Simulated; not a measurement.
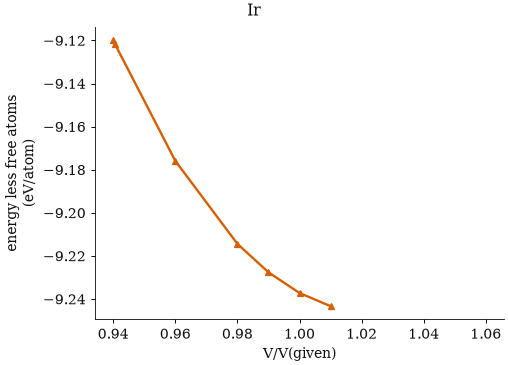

The picture above shows the energy less free atoms against V/V(given) for Ir, space group Fm-3m (No. 225).

Cell as given: a = 2.715 Å, b = 2.715 Å, c = 2.715 Å, α = 60.00°, β = 60.00°, γ = 60.00°; 1 atom.

Calculation: periodic Kohn-Sham DFT of a crystal at fixed atoms, scaled to the stated factor times the given cell, energy less spherical unpolarised free atoms. Level: PBE.

```
           setting              value
            method  all-electron LAPW
        relativity             scalar
            k mesh           15×15×15
       occupations        Fermi–Dirac
    smearing width            0.05 eV
basis error target     0.5 (meV/atom)
           nucleus           Gaussian
```

V(given) is 14.15 Å³/atom.

The points at V/V(given) 1.0200, 1.0400 and 1.0600 are left out of the plot. What values does the calculation give there?

```csv
V/V(given),energy less free atoms (eV/atom)
1.0200,-9.2461
1.0400,-9.2428
1.0600,-9.2285
```

Limits of the calculation: no spin-orbit coupling on heavy atoms.

Run times: 10 timed runs behind this needed 17 to 23 s of wall time each (median 19 s), on one thread of Arm Neoverse V1. Launch command: `dft run input.yaml --threads 1 --pin off --max-ram 3072MiB --backend cpu --events-out ev --progress --plain --runs-dir out`. The hosts were shared with other jobs. The program was a development build.
